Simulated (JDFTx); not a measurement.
# Run report: CdO, geometry relaxation (part 1 of 4)

The run: geometry relaxation of CdO (P6₃mc, 4 atoms in the cell). Method and program: Kohn-Sham DFT of a periodic cell, PBE, unnamed-code-NC-PBE, no spin polarisation (JDFTx 1.7.0 (patched build)).

The structure derives from a Materials Project entry.

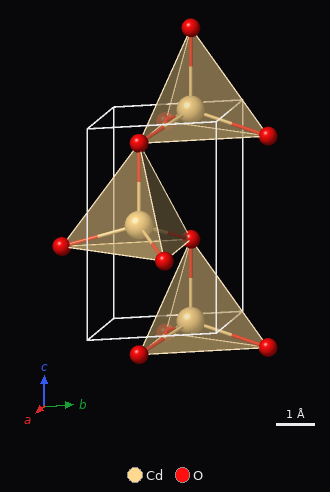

The structure as given in the input (polyhedral view of the cell of the calculation, seen slightly off an axis; polyhedra are completed across the faces of the cell).

### Input
```
lattice \
    6.8859628442    -3.4429814222     0.0000000000 \
    0.0000000000     5.9634187527     0.0000000000 \
    0.0000000000     0.0000000000    10.8252849744
coords-type Cartesian
ion Cd    -0.0000000004     3.9756125020    10.8107955470 1
ion Cd     3.4429814224     1.9878062507     5.3981530598 1
ion O     -0.0000000004     3.9756125020     4.1811416141 1
ion O      3.4429814224     1.9878062507     9.5937841013 1

ion-species pseudo/Cd.upf
ion-species pseudo/O.upf
elec-cutoff 46 368
elec-ex-corr gga-PBE
kpoint-folding 2 2 1
elec-smearing Fermi 0.0018374661
elec-n-bands 34
electronic-SCF nIterations 100 energyDiffThreshold 1e-09
electronic-minimize nIterations 30 energyDiffThreshold 1e-7
forces-output-coords Cartesian
lattice-minimize nIterations 40 energyDiffThreshold 1e-6

dump-name run.$VAR
dump End Ecomponents EigStats BandEigs Kpoints Forces Stress
```

Machine: 1 thread of Arm Neoverse V2, 24 GiB of memory available, shared host.

Launch command:
```bash
jdftx -c 1 -i CdO.in -o CdO.out
```

### What the program printed
```
*************** JDFTx 1.7.0 (patched build) ***************

Input parsed successfully to the following command list (including defaults):
[... the input with its defaults ...]

---------- Setting up symmetries ----------

Found 24 point-group symmetries of the bravais lattice
Found 12 space-group symmetries with basis
Applied RMS atom displacement 3.8873e-10 bohrs to make symmetries exact.

---------- Initializing the Grid ----------
R =
[      6.88596     -3.44298            0  ]
[            0      5.96342            0  ]
[            0            0      10.8253  ]
unit cell volume = 444.528
G =
[   0.912463   0.526811         -0  ]
[          0    1.05362          0  ]
[          0         -0   0.580418  ]
Minimum fftbox size, Smin = [  60  60  96  ]
Chosen fftbox size, S = [  60  60  96  ]

---------- Initializing tighter grid for wavefunction operations ----------
R =
[      6.88596     -3.44298            0  ]
[            0      5.96342            0  ]
[            0            0      10.8253  ]
unit cell volume = 444.528
G =
[   0.912463   0.526811         -0  ]
[          0    1.05362          0  ]
[          0         -0   0.580418  ]
Minimum fftbox size, Smin = [  44  44  68  ]
Chosen fftbox size, S = [  48  48  70  ]

---------- Exchange Correlation functional ----------
Initalized PBE GGA exchange.
Initalized PBE GGA correlation.

---------- Setting up pseudopotentials ----------
Width of ionic core gaussian charges (only for fluid interactions / plotting) set to 0

Reading pseudopotential file 'pseudo/Cd.upf':
  'Cd' pseudopotential, 'PBE' functional
  the unnamed code make-channels, of a published file: Generated using ONCVPSP code by D. R. Hamann

Reading pseudopotential file 'pseudo/O.upf':
  'O' pseudopotential, 'PBE' functional
  the unnamed code make-channels, of a published file: Generated using ONCVPSP code by D. R. Hamann

Initialized 2 species with 4 total atoms.

Folded 1 k-points by 2x2x1 to 4 k-points.

---------- Setting up k-points, bands, fillings ----------
Reduced to 2 k-points under symmetry.
Computing the number of bands and number of electrons
Calculating initial fillings.
nElectrons:  52.000000   nBands: 34   nStates: 2

----- Setting up reduced wavefunction bases (one per k-point) -----
average nbasis = 6617.250 , ideal nbasis = 6624.149

---------- Setting up ewald sum ----------
Optimum gaussian width for ewald sums = 2.416573 bohr.
Real space sum over 1089 unit cells with max indices [  5  5  4  ]
Reciprocal space sum over 2873 terms with max indices [  6  6  8  ]

---------- Allocating electronic variables ----------
Initializing wave functions:  linear combination of atomic orbitals
Note: number of bands (34) exceeds available atomic orbitals (28)
Cd pseudo-atom occupations:   s ( 2 2 )  p ( 6 )  d ( 10 )
O pseudo-atom occupations:   s ( 2 )  p ( 4 )
	FillingsUpdate:  mu: +0.660583505  nElectrons: 52.000000
LCAOMinimize: Iter:   0  F: -367.3478051669534921  |grad|_K:  2.743e-02  alpha:  1.000e+00
	FillingsUpdate:  mu: +0.449123958  nElectrons: 52.000000
LCAOMinimize: Iter:   1  F: -367.7621801100825110  |grad|_K:  9.621e-03  alpha:  2.518e-01  linmin: -3.351e-01  cgtest:  7.721e-01
LCAOMinimize: Encountered beta<0, resetting CG.
[... 8 lines of inner loops ...]
LCAOMinimize: Iter:   5  F: -367.7966375808770749  |grad|_K:  1.291e-05  alpha:  5.279e-01  linmin: -5.438e-04  cgtest:  1.594e-01
	FillingsUpdate:  mu: +0.372587120  nElectrons: 52.000000
LCAOMinimize: Iter:   6  F: -367.7966376679996188  |grad|_K:  3.355e-06  alpha:  4.522e-01  linmin: -2.061e-04  cgtest: -7.243e-03
LCAOMinimize: Converged (|Delta F|<1.000000e-06 for 2 iters).

--------- Lattice Minimization ---------

-------- Electronic minimization -----------
Will mix electronic density at each iteration.
	FillingsUpdate:  mu: +0.372587120  nElectrons: 52.000000
	FillingsUpdate:  mu: +0.360556238  nElectrons: 52.000000
SCF: Cycle:  0   F: -367.867100565014709   dF: -7.046e-02   |Residual|: 2.998e-01   |deigs|: 6.964e-02
	FillingsUpdate:  mu: +0.305608758  nElectrons: 52.000000
SCF: Cycle:  1   F: -367.931195846641174   dF: -6.410e-02   |Residual|: 1.364e-01   |deigs|: 3.093e-02
	FillingsUpdate:  mu: +0.323534910  nElectrons: 52.000000
SCF: Cycle:  2   F: -367.961654698683219   dF: -3.046e-02   |Residual|: 4.846e-02   |deigs|: 1.142e-02
	FillingsUpdate:  mu: +0.318500479  nElectrons: 52.000000
SCF: Cycle:  3   F: -367.963797514110354   dF: -2.143e-03   |Residual|: 1.217e-02   |deigs|: 2.536e-03
	FillingsUpdate:  mu: +0.317296326  nElectrons: 52.000000
SCF: Cycle:  4   F: -367.963836129197603   dF: -3.862e-05   |Residual|: 6.132e-03   |deigs|: 6.303e-04
	FillingsUpdate:  mu: +0.318334168  nElectrons: 52.000000
SCF: Cycle:  5   F: -367.963882133094387   dF: -4.600e-05   |Residual|: 1.823e-03   |deigs|: 6.348e-04
	FillingsUpdate:  mu: +0.317951856  nElectrons: 52.000000
SCF: Cycle:  6   F: -367.963881047506163   dF: +1.086e-06   |Residual|: 2.051e-03   |deigs|: 2.476e-04
	FillingsUpdate:  mu: +0.318176685  nElectrons: 52.000000
SCF: Cycle:  7   F: -367.963887438614449   dF: -6.391e-06   |Residual|: 4.322e-04   |deigs|: 1.249e-04
	FillingsUpdate:  mu: +0.318273488  nElectrons: 52.000000
SCF: Cycle:  8   F: -367.963887574145531   dF: -1.355e-07   |Residual|: 3.635e-04   |deigs|: 6.405e-05
	FillingsUpdate:  mu: +0.318253716  nElectrons: 52.000000
SCF: Cycle:  9   F: -367.963887699209408   dF: -1.251e-07   |Residual|: 1.936e-04   |deigs|: 1.572e-05
	FillingsUpdate:  mu: +0.318256604  nElectrons: 52.000000
SCF: Cycle: 10   F: -367.963887712005317   dF: -1.280e-08   |Residual|: 1.321e-04   |deigs|: 1.101e-05
	FillingsUpdate:  mu: +0.318245495  nElectrons: 52.000000
SCF: Cycle: 11   F: -367.963887734804018   dF: -2.280e-08   |Residual|: 1.822e-05   |deigs|: 1.094e-05
	FillingsUpdate:  mu: +0.318245593  nElectrons: 52.000000
SCF: Cycle: 12   F: -367.963887735311289   dF: -5.073e-10   |Residual|: 5.556e-06   |deigs|: 2.908e-06
	FillingsUpdate:  mu: +0.318245850  nElectrons: 52.000000
SCF: Cycle: 13   F: -367.963887735401954   dF: -9.067e-11   |Residual|: 4.282e-06   |deigs|: 1.343e-06
SCF: Converged (|Delta E|<1.000000e-09 for 2 iters).

Setting wave functions to eigenvectors of Hamiltonian
# Lattice vectors:
R =
[      6.88596     -3.44298            0  ]
[            0      5.96342            0  ]
[            0            0      10.8253  ]
unit cell volume = 444.528

# Strain tensor in Cartesian coordinates:
[            0            0            0  ]
[            0            0            0  ]
[            0            0            0  ]

# Stress tensor in Cartesian coordinates [Eh/a0^3]:
[ -0.000123444            0            0  ]
[            0 -0.000123444            0  ]
[            0            0  0.000114528  ]

# Ionic positions in cartesian coordinates:
ion Cd  -0.000000000066667   3.975612501800000  10.810795546999998 1
ion Cd   3.442981422066666   1.987806250900000   5.398153059799998 1
ion O  -0.000000000066667   3.975612501800000   4.181141614099999 1
ion O   3.442981422066666   1.987806250900000   9.593784101299999 1

# Forces in Cartesian coordinates:
force Cd   0.000000000000000   0.000000000000000   0.000734814476433 1
force Cd   0.000000000000000  -0.000000000000000   0.000734814476433 1
force O   0.000000000000000   0.000000000000000  -0.000758905134458 1
force O  -0.000000000000000  -0.000000000000000  -0.000758905134458 1

# Energy components:
   Eewald =     -227.6526121212704936
       EH =      117.4913969002595593
     Eloc =     -365.6812249740567609
      Enl =        6.3724844887653749
      Exc =      -57.8830327198409336
 Exc_core =       16.4947819520056989
       KE =      142.8962126382958218
-------------------------------------
     Etot =     -367.9619938358417244
       TS =        0.0018938995602178
-------------------------------------
        F =     -367.9638877354019542

LatticeMinimize: Iter:   0  F: -367.963887735401954  |grad|_K:  1.225e-02

#--- Lowdin population analysis ---
# oxidation-state Cd +1.352 +1.352
# oxidation-state O -1.169 -1.169

-------- Electronic minimization -----------
Will mix electronic density at each iteration.
	FillingsUpdate:  mu: +0.318245850  nElectrons: 52.000000
	FillingsUpdate:  mu: +0.317727690  nElectrons: 52.000000
SCF: Cycle:  0   F: -367.964030172261857   dF: -9.536e-07   |Residual|: 1.785e-03   |deigs|: 1.729e-06
	FillingsUpdate:  mu: +0.317449031  nElectrons: 52.000000
SCF: Cycle:  1   F: -367.964031793160473   dF: -1.621e-06   |Residual|: 1.189e-03   |deigs|: 1.936e-04
	FillingsUpdate:  mu: +0.317605273  nElectrons: 52.000000
SCF: Cycle:  2   F: -367.964033898028219   dF: -2.105e-06   |Residual|: 2.318e-04   |deigs|: 8.326e-05
	FillingsUpdate:  mu: +0.317593435  nElectrons: 52.000000
SCF: Cycle:  3   F: -367.964033945050232   dF: -4.702e-08   |Residual|: 7.927e-05   |deigs|: 1.623e-05
	FillingsUpdate:  mu: +0.317593567  nElectrons: 52.000000
SCF: Cycle:  4   F: -367.964033947752910   dF: -2.703e-09   |Residual|: 1.728e-05   |deigs|: 2.450e-06
	FillingsUpdate:  mu: +0.317593818  nElectrons: 52.000000
SCF: Cycle:  5   F: -367.964033948313329   dF: -5.604e-10   |Residual|: 8.095e-06   |deigs|: 6.111e-07
	FillingsUpdate:  mu: +0.317594271  nElectrons: 52.000000
SCF: Cycle:  6   F: -367.964033948472149   dF: -1.588e-10   |Residual|: 3.499e-06   |deigs|: 4.805e-07
SCF: Converged (|Delta E|<1.000000e-09 for 2 iters).

Setting wave functions to eigenvectors of Hamiltonian
LatticeMinimize: 	Wolfe criterion not satisfied: alpha: 1  (E-E0)/|gdotd0|: -0.973934  gdotd/gdotd0: 0.948373 (taking cubic step)

-------- Electronic minimization -----------
Will mix electronic density at each iteration.
	FillingsUpdate:  mu: +0.317594271  nElectrons: 52.000000
	FillingsUpdate:  mu: +0.316568826  nElectrons: 52.000000
SCF: Cycle:  0   F: -367.964287623129167   dF: -3.331e-06   |Residual|: 3.770e-03   |deigs|: 5.645e-06
	FillingsUpdate:  mu: +0.315994513  nElectrons: 52.000000
SCF: Cycle:  1   F: -367.964292197442489   dF: -4.574e-06   |Residual|: 2.673e-03   |deigs|: 4.001e-04
	FillingsUpdate:  mu: +0.316333342  nElectrons: 52.000000
SCF: Cycle:  2   F: -367.964303036412332   dF: -1.084e-05   |Residual|: 4.519e-04   |deigs|: 1.809e-04
	FillingsUpdate:  mu: +0.316305947  nElectrons: 52.000000
SCF: Cycle:  3   F: -367.964303238583682   dF: -2.022e-07   |Residual|: 1.613e-04   |deigs|: 2.904e-05
	FillingsUpdate:  mu: +0.316304014  nElectrons: 52.000000
SCF: Cycle:  4   F: -367.964303248310955   dF: -9.727e-09   |Residual|: 3.689e-05   |deigs|: 5.234e-06
	FillingsUpdate:  mu: +0.316304735  nElectrons: 52.000000
SCF: Cycle:  5   F: -367.964303250127784   dF: -1.817e-09   |Residual|: 1.721e-05   |deigs|: 9.610e-07
	FillingsUpdate:  mu: +0.316305658  nElectrons: 52.000000
SCF: Cycle:  6   F: -367.964303250580201   dF: -4.524e-10   |Residual|: 7.018e-06   |deigs|: 7.966e-07
	FillingsUpdate:  mu: +0.316305429  nElectrons: 52.000000
SCF: Cycle:  7   F: -367.964303250715602   dF: -1.354e-10   |Residual|: 2.237e-06   |deigs|: 2.611e-07
SCF: Converged (|Delta E|<1.000000e-09 for 2 iters).

Setting wave functions to eigenvectors of Hamiltonian
# Lattice vectors:
R =
[      6.90544     -3.45272            0  ]
[ -3.26767e-13      5.98028            0  ]
[            0            0      10.7969  ]
unit cell volume = 445.875

# Strain tensor in Cartesian coordinates:
[   0.00282811 -4.75127e-14            0  ]
[  -4.7454e-14   0.00282811            0  ]
[            0            0  -0.00262068  ]

# Stress tensor in Cartesian coordinates [Eh/a0^3]:
[ -0.000102833            0            0  ]
[            0 -0.000102833            0  ]
[            0            0  0.000106001  ]

# Ionic positions in cartesian coordinates:
ion Cd  -0.000000000067044   3.986855968762591  10.784699932141816 1
ion Cd   3.452718550082168   1.993427984381132   5.386242243894755 1
ion O  -0.000000000067044   3.986855968762591   4.167948172818192 1
ion O   3.452718550082168   1.993427984381132   9.566405861065254 1

# Forces in Cartesian coordinates:
force Cd  -0.000000000000000  -0.000000000000000  -0.000249606972805 1
force Cd  -0.000000000000000   0.000000000000000  -0.000249606972805 1
force O  -0.000000000000000   0.000000000000000   0.000186956071496 1
force O   0.000000000000000   0.000000000000000   0.000186956071496 1

# Energy components:
   Eewald =     -227.4114554938154811
       EH =      117.6510778675598203
     Eloc =     -366.0771624601425742
      Enl =        6.3746354909509444
      Exc =      -57.8798960528283430
 Exc_core =       16.4947822287060823
       KE =      142.8856410179642182
-------------------------------------
     Etot =     -367.9623774016054085
       TS =        0.0019258491101919
-------------------------------------
        F =     -367.9643032507156022

LatticeMinimize: Iter:   1  F: -367.964303250715602  |grad|_K:  1.052e-02  alpha:  3.000e+00  linmin: -7.250e-01

#--- Lowdin population analysis ---
# oxidation-state Cd +1.350 +1.350
# oxidation-state O -1.167 -1.167

-------- Electronic minimization -----------
Will mix electronic density at each iteration.
	FillingsUpdate:  mu: +0.316305429  nElectrons: 52.000000
	FillingsUpdate:  mu: +0.312272072  nElectrons: 52.000000
SCF: Cycle:  0   F: -367.965031610332005   dF: -7.844e-05   |Residual|: 1.506e-02   |deigs|: 1.039e-04
	FillingsUpdate:  mu: +0.310048699  nElectrons: 52.000000
SCF: Cycle:  1   F: -367.965066815088278   dF: -3.520e-05   |Residual|: 1.146e-02   |deigs|: 1.624e-03
	FillingsUpdate:  mu: +0.311421847  nElectrons: 52.000000
SCF: Cycle:  2   F: -367.965270491303897   dF: -2.037e-04   |Residual|: 2.592e-03   |deigs|: 7.561e-04
	FillingsUpdate:  mu: +0.311217176  nElectrons: 52.000000
SCF: Cycle:  3   F: -367.965278221489314   dF: -7.730e-06   |Residual|: 1.007e-03   |deigs|: 1.293e-04
	FillingsUpdate:  mu: +0.311221294  nElectrons: 52.000000
SCF: Cycle:  4   F: -367.965278431087256   dF: -2.096e-07   |Residual|: 1.891e-04   |deigs|: 3.080e-05
	FillingsUpdate:  mu: +0.311238093  nElectrons: 52.000000
SCF: Cycle:  5   F: -367.965278472655314   dF: -4.157e-08   |Residual|: 8.475e-05   |deigs|: 1.007e-05
	FillingsUpdate:  mu: +0.311242756  nElectrons: 52.000000
SCF: Cycle:  6   F: -367.965278478749326   dF: -6.094e-09   |Residual|: 2.942e-05   |deigs|: 3.611e-06
	FillingsUpdate:  mu: +0.311241546  nElectrons: 52.000000
SCF: Cycle:  7   F: -367.965278481165171   dF: -2.416e-09   |Residual|: 1.084e-05   |deigs|: 9.830e-07
	FillingsUpdate:  mu: +0.311241891  nElectrons: 52.000000
SCF: Cycle:  8   F: -367.965278481703308   dF: -5.381e-10   |Residual|: 3.071e-06   |deigs|: 7.733e-07
	FillingsUpdate:  mu: +0.311242143  nElectrons: 52.000000
SCF: Cycle:  9   F: -367.965278481868552   dF: -1.652e-10   |Residual|: 2.706e-06   |deigs|: 3.852e-07
SCF: Converged (|Delta E|<1.000000e-09 for 2 iters).

Setting wave functions to eigenvectors of Hamiltonian
# Lattice vectors:
R =
[      6.96406     -3.48203            0  ]
[  -1.3182e-12      6.03106            0  ]
[            0            0      10.7023  ]
unit cell volume = 449.503

# Strain tensor in Cartesian coordinates:
[    0.0113421 -1.91578e-13            0  ]
[ -1.91432e-13    0.0113421            0  ]
[            0            0   -0.0113618  ]

# Stress tensor in Cartesian coordinates [Eh/a0^3]:
[ -5.05651e-05            0            0  ]
[            0 -5.05651e-05            0  ]
[            0            0  8.86725e-05  ]

# Ionic positions in cartesian coordinates:
ion Cd  -0.000000000068184   4.020704248673983  10.687720218203449 1
ion Cd   3.482032020357681   2.010352124336332   5.336574825153236 1
ion O  -0.000000000068184   4.020704248673983   4.133882291519861 1
ion O   3.482032020357681   2.010352124336332   9.485027684570076 1

# Forces in Cartesian coordinates:
force Cd  -0.000000000000000  -0.000000000000000  -0.002385456044417 1
force Cd   0.000000000000000   0.000000000000000  -0.002385456044417 1
force O  -0.000000000000000  -0.000000000000000   0.002370137737416 1
force O   0.000000000000000  -0.000000000000000   0.002370137737416 1

# Energy components:
   Eewald =     -226.7481660439104303
       EH =      118.0968426929178747
     Eloc =     -367.1732787802587836
      Enl =        6.3792477731249919
      Exc =      -57.8718762645300373
 Exc_core =       16.4947825000107962
       KE =      142.8591571800594409
-------------------------------------
     Etot =     -367.9632909425862408
       TS =        0.0019875392823242
-------------------------------------
        F =     -367.9652784818685518

LatticeMinimize: Iter:   2  F: -367.965278481868552  |grad|_K:  8.224e-03  alpha:  1.000e+00  linmin: -9.416e-01

#--- Lowdin population analysis ---
# oxidation-state Cd +1.349 +1.349
# oxidation-state O -1.166 -1.166
```

Time and hardware: the PBE cell relaxation behind this (4 atoms in its input) took 5.4 min of wall time on one thread of Arm Neoverse V2. The machine was shared with other jobs, which can slow a run.
